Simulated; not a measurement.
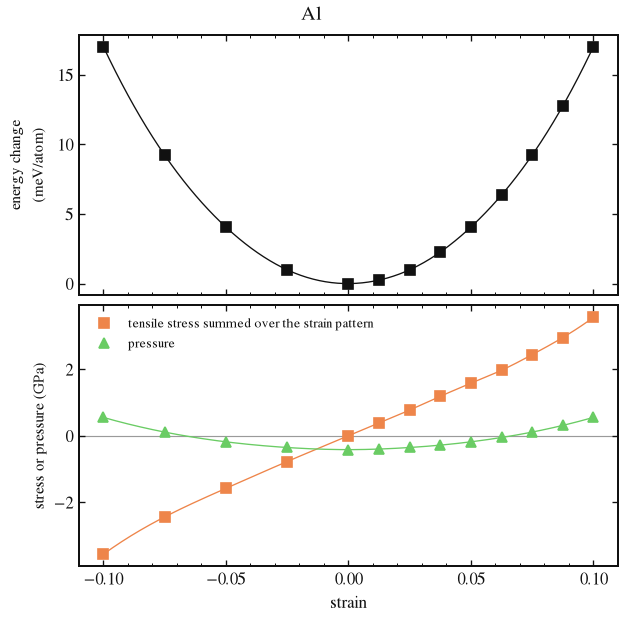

The picture above shows the energy change, tensile stress summed over the strain pattern and pressure against strain for Al, space group Fm-3m (No. 225).

Cell as given: a = 2.862 Å, b = 2.862 Å, c = 2.862 Å, α = 60.00°, β = 60.00°, γ = 60.00°; 1 atom.

Calculation: homogeneous strain of a crystal along one Voigt pattern with engineering shear, fractional coordinates fixed, by plane-wave density functional theory with PAW datasets, free energies less that of the undisturbed cell, pressure positive in compression; scalar-relativistic. Level: PBE, no spin polarisation.

- wave cutoff: 420 eV
- k mesh: 20×20×20
- occupations: Gaussian
- smearing width: 0.15 eV
- k shift: (0, 0, 0) (mesh steps)
- start: as given
- strain pattern: (0, 0, 0, 0, 0, 1) (xx yy zz yz xz xy with engineering shear)

The points at strain −0.075, −0.025, 0.05 and 0.1 follow from computed ones by symmetry.

Tabulate the plotted points.

| strain | energy change (meV/atom) | tensile stress summed over the strain pattern (GPa) | pressure (GPa) |
| --- | --- | --- | --- |
| −0.1000 | 17.02 | −3.566 | 0.554 |
| −0.0750 | 9.23 | −2.442 | 0.112 |
| −0.0500 | 4.06 | −1.582 | −0.181 |
| −0.0250 | 0.99 | −0.775 | −0.352 |
| 0.0000 | 0.00 | 0.000 | −0.416 |
| 0.0125 | 0.25 | 0.384 | −0.399 |
| 0.0250 | 0.99 | 0.775 | −0.352 |
| 0.0375 | 2.26 | 1.188 | −0.281 |
| 0.0500 | 4.06 | 1.582 | −0.181 |
| 0.0625 | 6.36 | 1.972 | −0.051 |
| 0.0750 | 9.23 | 2.442 | 0.112 |
| 0.0875 | 12.76 | 2.957 | 0.313 |
| 0.1000 | 17.02 | 3.566 | 0.554 |

Caveats: reference crystal is not relaxed.

Cost: 9 of the runs behind this (PBE single point) needed 1.5 to 11 s of wall time each (median 7.8 s), on one thread of Arm Neoverse V1 or Intel Xeon Platinum 8488C (Sapphire Rapids). Launch command: `dft run input.yaml --threads 1 --pin off --max-ram 2560MiB --backend cpu --events-out ev --progress --plain --runs-dir out`. The hosts were shared, and the program was a development build.
